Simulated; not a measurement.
## WS2: a changed input and its effect

System: WS2 (P-6m2, 36 atoms in the cell).
Method of the first run: DFT PBE+D3(BJ), scalar-relativistic, plane waves, PAW, no spin polarisation.

The structure derives from a Materials Project entry. Text and figures count atoms from 1; the logs count them from 0 in places.

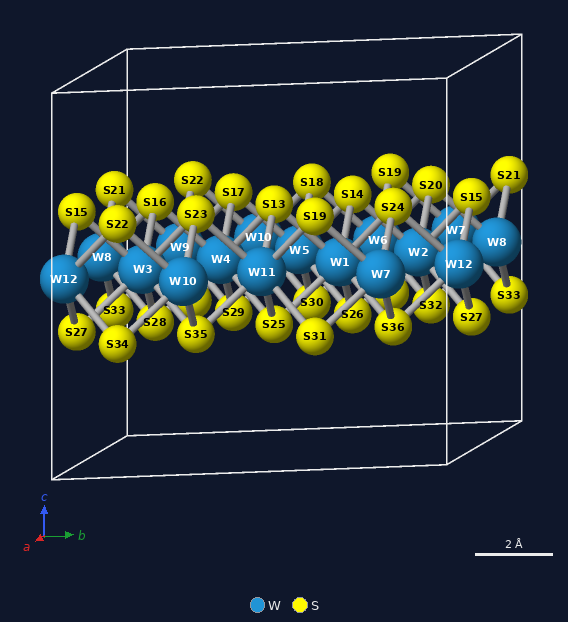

The input geometry (ball-and-stick view of the cell of the calculation, with the vacuum cut short, seen slightly off an axis; atoms are numbered from 1 in the order of the input). An atom can appear more than once, as a periodic image.

### Input, the first run
```yaml
crystal:
  lattice:
    - [0.0, -10.9455797038, 0.0]
    - [-9.4791500826, 5.4727898519, 0.0]
    - [0.0, 0.0, -16.939467192]
  atoms:
    - { symbol: W, position: [0.6666666667, 0.6666666667, 0.0] }
    - { symbol: W, position: [0.5, 0.8333333333, 0.0] }
    - { symbol: W, position: [0.6666666667, 0.1666666667, 0.0] }
    - { symbol: W, position: [0.5, 0.3333333333, 0.0] }
    - { symbol: W, position: [0.3333333333, 0.5, 0.0] }
    - { symbol: W, position: [0.1666666667, 0.6666666667, 0.0] }
    - { symbol: W, position: [0.0, 0.8333333333, 0.0] }
    - { symbol: W, position: [0.3333333333, 0.0, 0.0] }
    - { symbol: W, position: [0.1666666667, 0.1666666667, 0.0] }
    - { symbol: W, position: [0.0, 0.3333333333, 0.0] }
    - { symbol: W, position: [0.8333333333, 0.5, 0.0] }
    - { symbol: W, position: [0.8333333333, 1.0, 0.0] }
    - { symbol: S, position: [0.6666666667, 0.5, 0.0930373795] }
    - { symbol: S, position: [0.5, 0.6666666667, 0.0930373795] }
    - { symbol: S, position: [0.6666666667, 0.0, 0.0930373795] }
    - { symbol: S, position: [0.5, 0.1666666667, 0.0930373795] }
    - { symbol: S, position: [0.3333333333, 0.3333333333, 0.0930373795] }
    - { symbol: S, position: [0.1666666667, 0.5, 0.0930373795] }
    - { symbol: S, position: [0.0, 0.6666666667, 0.0930373795] }
    - { symbol: S, position: [0.3333333333, 0.8333333333, 0.0930373795] }
    - { symbol: S, position: [0.1666666667, 1.0, 0.0930373795] }
    - { symbol: S, position: [1.0, 0.1666666667, 0.0930373795] }
    - { symbol: S, position: [0.8333333333, 0.3333333333, 0.0930373795] }
    - { symbol: S, position: [0.8333333333, 0.8333333333, 0.0930373795] }
    - { symbol: S, position: [0.6666666667, 0.5, 0.9069626205] }
    - { symbol: S, position: [0.5, 0.6666666667, 0.9069626205] }
    - { symbol: S, position: [0.6666666667, 0.0, 0.9069626205] }
    - { symbol: S, position: [0.5, 0.1666666667, 0.9069626205] }
    - { symbol: S, position: [0.3333333333, 0.3333333333, 0.9069626205] }
    - { symbol: S, position: [0.1666666667, 0.5, 0.9069626205] }
    - { symbol: S, position: [0.0, 0.6666666667, 0.9069626205] }
    - { symbol: S, position: [0.3333333333, 0.8333333333, 0.9069626205] }
    - { symbol: S, position: [0.1666666667, 1.0, 0.9069626205] }
    - { symbol: S, position: [1.0, 0.1666666667, 0.9069626205] }
    - { symbol: S, position: [0.8333333333, 0.3333333333, 0.9069626205] }
    - { symbol: S, position: [0.8333333333, 0.8333333333, 0.9069626205] }
basis:
  ecutwfc: 420
  xc_grid: 2
kpoints:
  mp_grid: { grid: [2, 2, 2], shift: [0.0, 0.0, 0.0] }
hamiltonian:
  xc: pbe
  dispersion: d3bj
scf:
  occupations: { method: gaussian, width: 0.01 }
output:
  forces: true
  stress: true
  eigenvalues: true
  write_density: true
  write_potential: true
  elf: true
  volumetric_format: npy
```

Command:
```bash
dft run input.yaml --threads 4 --pin off --max-ram 10240MiB --backend cpu --events-out ev --progress --plain --runs-dir out
```

Hardware: 4 threads of Oxide Virtual Turin-like (Zen 5), 32 GiB of memory available, shared host.

### Output, shortened to warnings, some set-up lines, iterations and results (the first run)
```
WARN: The output density's exchange-correlation potential varies sharply where the density is thin. Do not read a vacuum level from v_tot or v_xc, or from such a field of the output density. On a cell that repeats whose density bears no net charge and no dipole along the vacuum's axis use v_es (v_loc + v_h of the components); under efield.dipole_correction with no amplitude use v_es + v_field, …
Basis set: ecut = 420 eV, 34413 PW (Γ), exchange–correlation on 150×150×240 points (8 copies of the dense FFT grid, shifted against one another)
Symmetry: 144 space group operations
k-points: 4 of 8
Initial density: superposition of atomic densities (neutral atoms: chi_scale 0, normalization atom), corrected by the library's trained network
[...]
SCF iter   1: F=—  HF=-146308.250299 eV  |F-HF|=—  |Δ(HF+E_count)|=         —  Δρ=3.51e-3  dr2=2.71e-1  ethr=1.77e-3  ⟨swp⟩=7.5  Hψ=3596  notcnv=0  defer=4
SCF iter   2: F=—  HF=-146308.278523 eV  |F-HF|=—  |Δ(HF+E_count)|=   2.82e-2  Δρ=1.96e-3  dr2=6.24e-2  ethr=8.69e-5  ⟨swp⟩=3.5  Hψ=1395  notcnv=0  defer=100
SCF iter   3: F=—  HF=-146308.293165 eV  |F-HF|=—  |Δ(HF+E_count)|=   1.46e-2  Δρ=1.13e-3  dr2=1.16e-2  ethr=2.00e-5  ⟨swp⟩=2.5  Hψ=1076  notcnv=0  defer=100
SCF iter   4: F=—  HF=-146308.307920 eV  |F-HF|=—  |Δ(HF+E_count)|=   1.48e-2  Δρ=2.79e-4  dr2=8.40e-4  ethr=3.72e-6  ⟨swp⟩=2.0  Hψ=1144  notcnv=0  defer=100
SCF iter   5: F=—  HF=-146308.308763 eV  |F-HF|=—  |Δ(HF+E_count)|=   8.43e-4  Δρ=5.36e-5  dr2=1.07e-4  ethr=2.69e-7  ⟨swp⟩=2.0  Hψ=1198  notcnv=0  defer=100
SCF iter   6: F=—  HF=-146308.308723 eV  |F-HF|=—  |Δ(HF+E_count)|=   3.97e-5  Δρ=4.75e-6  dr2=6.95e-7  ethr=3.42e-8  ⟨swp⟩=2.2  Hψ=1114  notcnv=0  defer=100
SCF iter   7: F=—  HF=-146308.309896 eV  |F-HF|=—  |Δ(HF+E_count)|=   1.17e-3  Δρ=2.56e-6  dr2=2.27e-7  ethr=3.21e-11  ⟨swp⟩=23.0  Hψ=8131  notcnv=0
SCF iter   8: F=-146308.309896 eV  HF=-146308.309896 eV  |F-HF|=1.14e-8  |Δ(HF+E_count)|=   3.14e-8  Δρ=5.49e-7  dr2=1.44e-8  ethr=3.21e-11  ⟨swp⟩=10.5  Hψ=5436  notcnv=0
SCF 1 converged in 8 iterations: F = -146308.309896 eV  dr2 = 1.44e-8
WARN: The output density's exchange-correlation potential varies sharply where the density is thin. Do not read a vacuum level from v_tot or v_xc, or from such a field of the output density. On a cell that repeats whose density bears no net charge and no dipole along the vacuum's axis use v_es …
SCF converged after 8 iterations
Free energy (F): -146308.309896 eV
Harris-Foulkes:  -146308.309896 eV  (|F-HF|=1.14e-8)
Internal energy: -146308.309896 eV  (E = F + TS)
E sigma→0 (E₀):  -146308.309896 eV
Fermi energy:    1.369755 eV
--- Per-component energies (eV) ---
  E_band       = -5562.600412
  E_kinetic    = 7995.632909
  E_local      = -149944.151542  (includes V_loc(G=0)·N_el)
  E_nonlocal   = 687.446166
  E_hartree    = 71149.544777
  E_xc         = -5545.425028
  E_vxc        = -4979.472844  (∫ρ·V_xc dr)
  E_paw        = -117157.536884  (= ΣΔE_a)
[...]
```

For the second run the input was changed thus:
```diff
+  symmetry: { detect: false }
-  ecutwfc: 420
+  mixing: { preconditioner: ldos }
-  write_density: true
-  write_potential: true
-  elf: true
-  volumetric_format: npy
+accuracy: low
```

Predict how the results change.

The energy doesn't change within 0.01 meV per atom. The SCF takes 11 iterations against 8. The irreducible k-points go from 4 to 8. On the same kind of shared host the second run took about 1.4 times as long.

### Output, shortened to warnings, some set-up lines, iterations and results (the second run)
```
Basis set: ecut = 420 eV, 34413 PW (Γ), exchange–correlation on 150×150×240 points (8 copies of the dense FFT grid, shifted against one another)
Symmetry: 1 space group operations
k-points: 8
Initial density: superposition of atomic densities (neutral atoms: chi_scale 0, normalization atom), corrected by the library's trained network
[...]
SCF iter   1: F=—  HF=-146308.250583 eV  |F-HF|=—  |Δ(HF+E_count)|=         —  Δρ=3.51e-3  dr2=2.71e-1  ethr=1.77e-3  ⟨swp⟩=7.8  Hψ=7188  notcnv=0  defer=4
SCF iter   2: F=—  HF=-146309.137345 eV  |F-HF|=—  |Δ(HF+E_count)|=   8.87e-1  Δρ=8.51e-3  dr2=5.17e0  ethr=8.69e-5  ⟨swp⟩=4.8  Hψ=3764  notcnv=0  defer=236
SCF iter   3: F=—  HF=-146308.322058 eV  |F-HF|=—  |Δ(HF+E_count)|=   8.15e-1  Δρ=1.15e-3  dr2=8.19e-2  ethr=8.69e-5  ⟨swp⟩=4.8  Hψ=3202  notcnv=0  defer=236
SCF iter   4: F=—  HF=-146308.308827 eV  |F-HF|=—  |Δ(HF+E_count)|=   1.32e-2  Δρ=1.35e-4  dr2=9.23e-4  ethr=2.62e-5  ⟨swp⟩=4.2  Hψ=2445  notcnv=0  defer=92
SCF iter   5: F=—  HF=-146308.310041 eV  |F-HF|=—  |Δ(HF+E_count)|=   1.21e-3  Δρ=3.39e-4  dr2=1.20e-2  ethr=2.96e-7  ⟨swp⟩=3.0  Hψ=3282  notcnv=0  defer=92
SCF iter   6: F=—  HF=-146308.308725 eV  |F-HF|=—  |Δ(HF+E_count)|=   1.32e-3  Δρ=2.37e-5  dr2=2.90e-5  ethr=2.96e-7  ⟨swp⟩=3.1  Hψ=3328  notcnv=0  defer=92
SCF iter   7: F=—  HF=-146308.309902 eV  |F-HF|=—  |Δ(HF+E_count)|=   1.18e-3  Δρ=2.46e-5  dr2=5.42e-5  ethr=9.31e-9  ⟨swp⟩=2.6  Hψ=2537  notcnv=0  defer=92
SCF iter   8: F=—  HF=-146308.309896 eV  |F-HF|=—  |Δ(HF+E_count)|=   5.82e-6  Δρ=8.98e-6  dr2=6.92e-6  ethr=9.31e-9  ⟨swp⟩=2.5  Hψ=2024  notcnv=0  defer=92
SCF iter   9: F=—  HF=-146308.309896 eV  |F-HF|=—  |Δ(HF+E_count)|=   5.72e-7  Δρ=5.07e-6  dr2=1.45e-6  ethr=2.22e-9  ⟨swp⟩=2.8  Hψ=2274  notcnv=0  defer=92
SCF iter  10: F=—  HF=-146308.309895 eV  |F-HF|=—  |Δ(HF+E_count)|=   9.81e-8  Δρ=2.61e-6  dr2=3.73e-7  ethr=4.65e-10  ⟨swp⟩=2.4  Hψ=2043  notcnv=0  defer=92
SCF iter  11: F=-146308.309896 eV  HF=-146308.309895 eV  |F-HF|=8.98e-8  |Δ(HF+E_count)|=   1.33e-8  Δρ=1.03e-6  dr2=1.91e-8  ethr=3.21e-11  ⟨swp⟩=13.8  Hψ=6272  notcnv=0
SCF 1 converged in 11 iterations: F = -146308.309896 eV  dr2 = 1.91e-8
SCF converged after 11 iterations
Free energy (F): -146308.309896 eV
Harris-Foulkes:  -146308.309895 eV  (|F-HF|=8.98e-8)
Internal energy: -146308.309896 eV  (E = F + TS)
E sigma→0 (E₀):  -146308.309896 eV
Fermi energy:    1.369800 eV
--- Per-component energies (eV) ---
  E_band       = -5562.587983
  E_kinetic    = 7995.631944
  E_local      = -149944.133682  (includes V_loc(G=0)·N_el)
  E_nonlocal   = 687.445477
  E_hartree    = 71149.528056
  E_xc         = -5545.425172
  E_vxc        = -4979.473018  (∫ρ·V_xc dr)
  E_paw        = -117157.536226  (= ΣΔE_a)
  E_vpaw       = -1621.109951  (= ΣTr[D̂ρ^β])
  E_aug_tail   = -0.000744  (compensation charges beyond the density's cutoff)
  E_ewald      = 46517.368901
  E_disp       = -11.188449  (pairwise vdW)
  E_smearing   = -0.000000  (= −TS)
  E_closure    = -0.000000  (closes the sum)
  Σ components = -146308.309896   (vs F -146308.309896, Δ=0.00e0)
--- Forces (eV/Å), atoms counted from 1 ---
  atom   1  W     -0.00000597     0.00000090     0.00000947
  atom   2  W      0.00000136     0.00000078     0.00000667
  atom   3  W      0.00000055     0.00000118     0.00000787
  atom   4  W      0.00000551     0.00000562     0.00000930
  atom   5  W      0.00000001     0.00000140     0.00000701
  atom   6  W     -0.00000096    -0.00000154     0.00001053
  atom   7  W     -0.00000163     0.00000095     0.00000890
  atom   8  W     -0.00000099     0.00000157     0.00001135
  atom   9  W      0.00000003    -0.00000590     0.00000838
  atom  10  W     -0.00000441     0.00000124     0.00001059
  atom  11  W     -0.00000025    -0.00000439     0.00000438
  atom  12  W      0.00000645    -0.00000163     0.00001263
  atom  13  S      0.00000025    -0.00000111    -0.00428708
  atom  14  S      0.00001251     0.00000097    -0.00428527
  atom  15  S     -0.00001152    -0.00000651    -0.00428038
  atom  16  S      0.00000078    -0.00000520    -0.00427760
  atom  17  S     -0.00000800     0.00000164    -0.00427908
  atom  18  S     -0.00000854    -0.00000741    -0.00427770
  atom  19  S      0.00000049    -0.00000373    -0.00427952
  atom  20  S      0.00000346     0.00001039    -0.00428593
  atom  21  S      0.00000255    -0.00000230    -0.00428445
  atom  22  S      0.00000959     0.00000263    -0.00428769
  atom  23  S      0.00000405     0.00000810    -0.00428186
  atom  24  S     -0.00000553     0.00000243    -0.00427731
  atom  25  S     -0.00000058    -0.00000004     0.00428592
  atom  26  S      0.00001206    -0.00000013     0.00428569
  atom  27  S     -0.00001179    -0.00000730     0.00427975
  atom  28  S      0.00000218    -0.00000463     0.00427606
  atom  29  S     -0.00000719     0.00000190     0.00427877
[...]
```

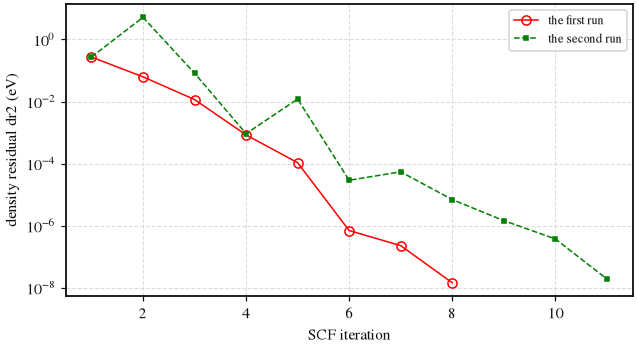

Convergence of the two runs: density residual dr2 against the SCF iteration. The first run takes 8 iterations in all, and the second run takes 11.

### The two runs side by side

| quantity | the first run | the second run |
| --- | --- | --- |
| outcome | converged | converged |
| free energy per atom (eV) | −4064.1197 | −4064.1197 |
| gap on the mesh (eV) | 1.92 | 1.92 |
| pressure (GPa) | −0.01 | −0.01 |
| largest force (eV/Å) | 0.004 | 0.004 |
| SCF iterations | 8 | 11 |
| irreducible k-points | 4 | 8 |
| plane waves at Γ | 34413 | 34413 |
| wall time (shared host) | 36 s | 52 s |

For both runs: Spin–orbit coupling is left out, which matters for W. For the first run: Warnings: the exchange-correlation potential is rough where the density is thin. For the second run: These settings are looser than, or depart from, a standard set-up, so the numbers are not reference values for this system. The input asks for low accuracy. The mesh needn't hold the band edges, so the true gap of this method can differ.
